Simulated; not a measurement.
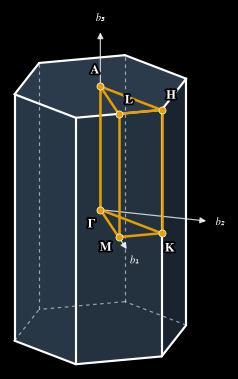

For Te, the geometry relaxed with DFT PBE, scalar-relativistic, plane waves, PAW; the starting structure was generated, so it need not be a known form of this composition: the first Brillouin zone and its special points. All values are computed from the atomic coordinates in the standard setting (tolerance 0.002 Å).

Space group P6/mmm (No. 191); a = 6.381 Å, b = 6.381 Å, c = 3.192 Å, α = 90.00°, β = 90.00°, γ = 120.00°.

Labels and path follow the convention of Hinuma et al. (2017), as computed by seekpath; the arrows show the directions of the reciprocal primitive vectors b₁, b₂, b₃, in which coordinates are given; lengths include the factor 2π.

List the special points with their coordinates and distances from Γ.

| point | k₁ | k₂ | k₃ | length of k (1/Å) |
| --- | --- | --- | --- | --- |
| Γ | 0 | 0 | 0 | 0.000 |
| A | 0 | 0 | 1/2 | 0.984 |
| K | 1/3 | 1/3 | 0 | 0.656 |
| H | 1/3 | 1/3 | 1/2 | 1.183 |
| M | 1/2 | 0 | 0 | 0.569 |
| L | 1/2 | 0 | 1/2 | 1.137 |

What is the zone's volume?

(2π)³ over the primitive cell's volume of 112.55 Å³: 2.2 Å⁻³.

Time and hardware: the PBE cell relaxation behind this (3 atoms in its input) took 42 s (wall time) on one thread (processor not recorded). The program was a development build.
